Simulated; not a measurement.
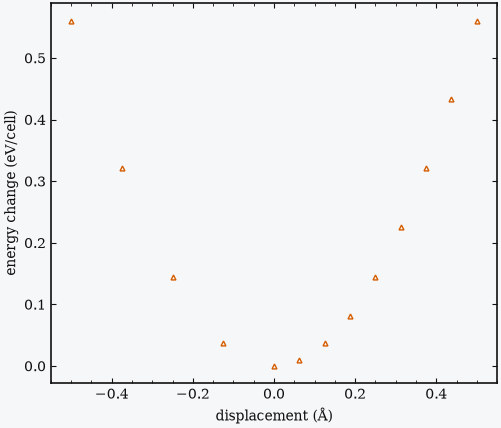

Plotted: energy change against displacement for Ca₂AsI, space group R-3m (No. 166).

Structure:
```xyz
4
Lattice="2.1985 1.2693 7.4300 -2.1985 1.2693 7.4300 0.0000 -2.5386 7.4300" Properties=species:S:1:pos:R:3 pbc="T T T"
Ca    0.0000    0.0000    5.1557
Ca    0.0000    0.0000   17.1343
As    0.0000    0.0000   11.1450
I     0.0000    0.0000    0.0000
```

Computed with an electronic-structure code: all atoms of one element of a crystal moved along a line, all else fixed, by plane-wave density functional theory with PAW datasets, free energies less that of the undisturbed cell, pressure positive in compression; scalar-relativistic. Level: LDA, no spin polarisation.

```csv
setting,value
wave cutoff,420 eV
k mesh,6×6×6
occupations,Gaussian
smearing width,0.05 eV
k shift,"(0, 0, 0) (mesh steps)"
start,as given
moved element,As
direction,"(0, 0, 1) (Cartesian unit vector)"
```

The points at displacement −0.375, −0.125, 0.25 and 0.5 follow from computed ones by symmetry.

From this curve and the settings, what does the calculation give for the force along the direction (sum over moved atoms), pressure and gap on the k mesh at the same points?

The force along the direction (sum over moved atoms) falls from 2.15 eV/Å at displacement −0.5000 Å to −2.15 eV/Å at 0.5000 Å, and changes sign near 0.00 Å. The pressure goes from −1.839 GPa at displacement −0.5000 Å to −1.839 GPa at 0.5000 Å, not monotonically, with a low of −2.993 GPa at 0.0000 Å. The gap on the k mesh stays open and runs from 1.505 eV at displacement −0.5000 Å to 1.505 eV at 0.5000 Å, with its least value, 1.457 eV, at 0.0000 Å.

```json
{"displacement (Å)": "-0.5000", "force along the direction (sum over moved atoms) (eV/Å)": "2.15", "pressure (GPa)": "-1.839", "gap on the k mesh (eV)": "1.505"}
{"displacement (Å)": "-0.3750", "force along the direction (sum over moved atoms) (eV/Å)": "1.67", "pressure (GPa)": "-2.330", "gap on the k mesh (eV)": "1.492"}
{"displacement (Å)": "-0.2500", "force along the direction (sum over moved atoms) (eV/Å)": "1.15", "pressure (GPa)": "-2.694", "gap on the k mesh (eV)": "1.475"}
{"displacement (Å)": "-0.1250", "force along the direction (sum over moved atoms) (eV/Å)": "0.58", "pressure (GPa)": "-2.918", "gap on the k mesh (eV)": "1.462"}
{"displacement (Å)": "0.0000", "force along the direction (sum over moved atoms) (eV/Å)": "0.00", "pressure (GPa)": "-2.993", "gap on the k mesh (eV)": "1.457"}
{"displacement (Å)": "0.0625", "force along the direction (sum over moved atoms) (eV/Å)": "-0.29", "pressure (GPa)": "-2.974", "gap on the k mesh (eV)": "1.458"}
{"displacement (Å)": "0.1250", "force along the direction (sum over moved atoms) (eV/Å)": "-0.58", "pressure (GPa)": "-2.918", "gap on the k mesh (eV)": "1.462"}
{"displacement (Å)": "0.1875", "force along the direction (sum over moved atoms) (eV/Å)": "-0.87", "pressure (GPa)": "-2.824", "gap on the k mesh (eV)": "1.468"}
{"displacement (Å)": "0.2500", "force along the direction (sum over moved atoms) (eV/Å)": "-1.15", "pressure (GPa)": "-2.694", "gap on the k mesh (eV)": "1.475"}
{"displacement (Å)": "0.3125", "force along the direction (sum over moved atoms) (eV/Å)": "-1.42", "pressure (GPa)": "-2.529", "gap on the k mesh (eV)": "1.483"}
{"displacement (Å)": "0.3750", "force along the direction (sum over moved atoms) (eV/Å)": "-1.67", "pressure (GPa)": "-2.330", "gap on the k mesh (eV)": "1.492"}
{"displacement (Å)": "0.4375", "force along the direction (sum over moved atoms) (eV/Å)": "-1.92", "pressure (GPa)": "-2.099", "gap on the k mesh (eV)": "1.499"}
{"displacement (Å)": "0.5000", "force along the direction (sum over moved atoms) (eV/Å)": "-2.15", "pressure (GPa)": "-1.839", "gap on the k mesh (eV)": "1.505"}
```

Note: reference crystal is not relaxed.

Run times: 9 of the runs behind this (LDA single point; inputs of 4 atoms) needed 6.5 to 16 s of wall time each (median 11 s), on one thread of Arm Neoverse V2. Launch command: `dft run input.yaml --threads 1 --pin off --max-ram 2560MiB --backend cpu --events-out ev --progress --plain --runs-dir out`. The hosts were shared with other jobs. The program was a development build.
